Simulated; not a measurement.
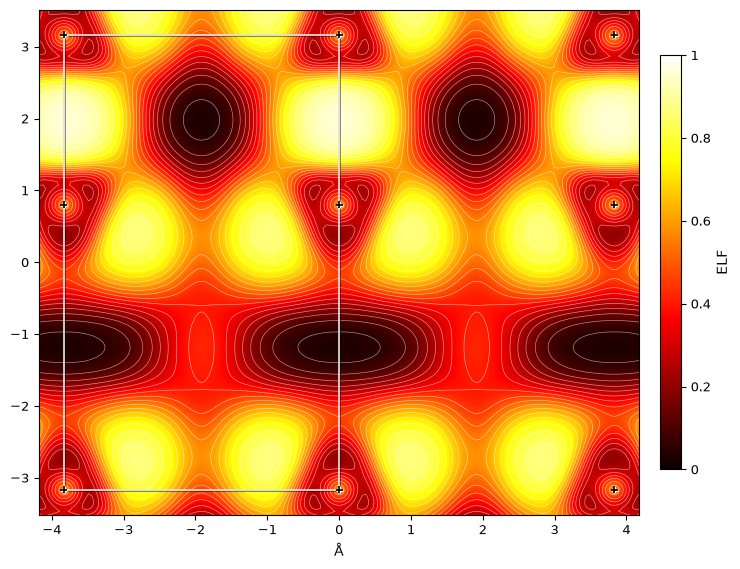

The electron localisation function on a plane through atoms (crosses mark nuclei in the plane).

The calculation used Kohn-Sham DFT of a periodic cell, PBE, built-in PAW.

Candidates:
A. Si, a = 3.83 Å, b = 3.83 Å, c = 6.33 Å, α = 90.00°, β = 90.00°, γ = 120.00°. Space group P6₃/mmc; a structure from a database of computed crystals, not necessarily the ambient phase.
B. PtS, a = 3.49 Å, b = 3.49 Å, c = 6.12 Å, α = 90.00°, β = 90.00°, γ = 90.00°. Space group P4₂/mmc; a structure from a database of computed crystals, not necessarily the ambient phase; computed pressure about 3 GPa in this cell.
C. WO3, a = 3.81 Å, b = 3.81 Å, c = 3.81 Å, α = 90.00°, β = 90.00°, γ = 90.00°. Space group Pm-3m; a structure from a database of computed crystals, not necessarily the ambient phase; computed pressure about 4 GPa in this cell.

> Which candidate gave the map?

Candidate A: Si on the (010) plane of the conventional cell, which holds Si. Si–Si (2.37 Å): the ELF peaks at about 0.95 between the atoms: a covalent bond.

Cost: 3 timed runs behind this (PBE single point; inputs of 4 atoms) took 1.3 to 3.6 s of wall time each, on one thread of Intel Xeon at 2.3 GHz. Launch command: `dft run input.yaml --threads 1 --pin off --max-ram 3584MiB --backend cpu --events-out ev --progress --plain --runs-dir out`. The hosts were shared, so the times are rough. The program was a development build.
